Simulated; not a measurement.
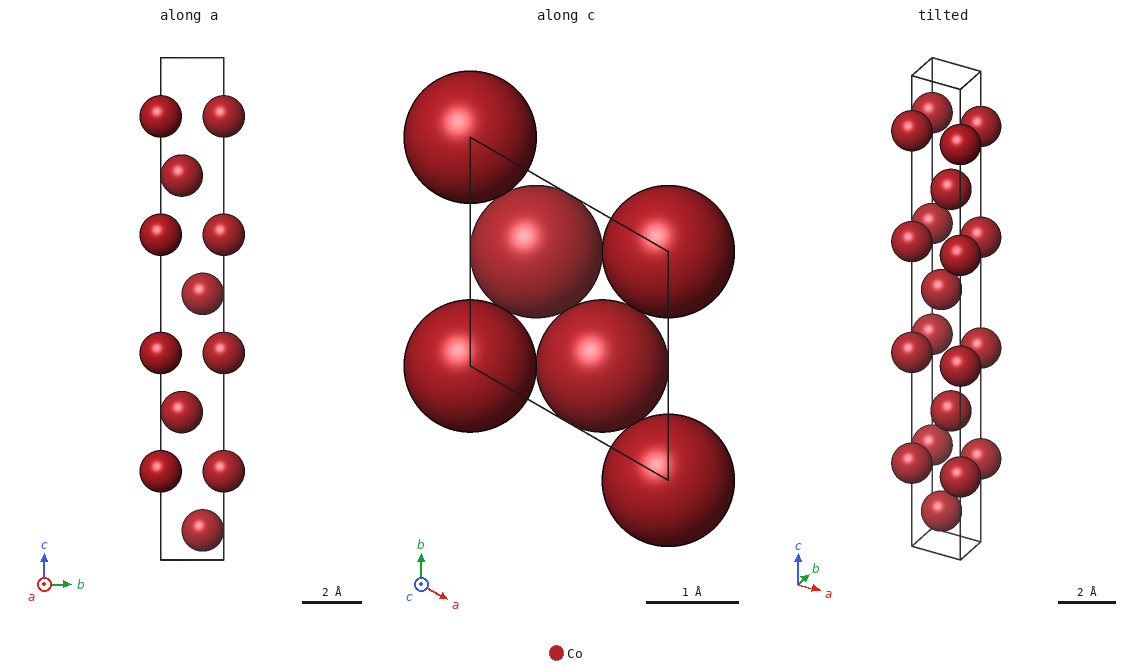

The figure gives a spheres-only picture of the atoms, viewed along the a axis, along the c axis and slightly off an axis. The frame is the conventional unit cell; atoms at its boundary are shown with their periodic copies.

**Determine the atoms per cell.**

8 (cobalt), counting shared atoms by their share.

**What lattice type does the structure have?**

Primitive hexagonal lattice; the crystal system is trigonal.

**What space-group symmetry does the structure have?**

P3m1 (No. 156).

The cell started as a structure listed in the Materials Project. The cell was then strained or its atoms displaced on purpose. It was run through an electronic-structure code as a DFT input.

Run time: the PBE single point behind this took 3.7 min of wall time on 2 threads of Intel Xeon Platinum 8259CL (Skylake/Cascade Lake). Shared host; development build.
